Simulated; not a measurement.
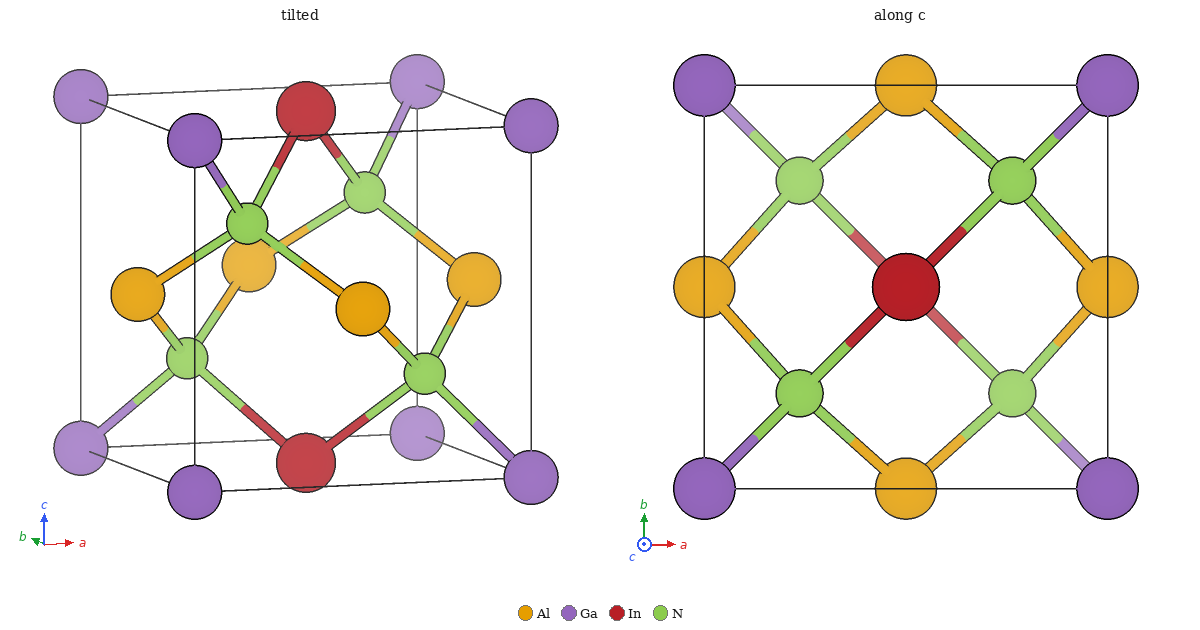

The crystal in a ball-and-stick representation, seen slightly off an axis and along the c axis. Lines trace the edges of the conventional unit cell.

The material is Al2InGaN4. Its lattice is primitive tetragonal, its space group P-42m (No. 111). Counting shared atoms by their share gives 2 Al, 1 In, 1 Ga, 4 N, or 8 atoms. Each Al atom is coordinated by four N in a distorted tetrahedral arrangement. About every Ga there are four N in a distorted tetrahedral arrangement. Each In atom has four N in a tetrahedral arrangement around it. N bonds to two Al, one Ga and one In in a distorted tetrahedral arrangement. The bonds build a three-dimensional framework.

The cell started as a structure listed in the Materials Project, with elements exchanged, so it need not be a known form of the compound. The final geometry of a relaxation with DFT r2SCAN, scalar-relativistic, plane waves, PAW is shown.

The r2SCAN cell relaxation behind this (16 atoms in its input) needed 2.5 min on 2 threads of Intel Xeon 6975P-C (Granite Rapids), with a peak memory of 1.1 GiB. The host was shared with other jobs. The program was a development build.
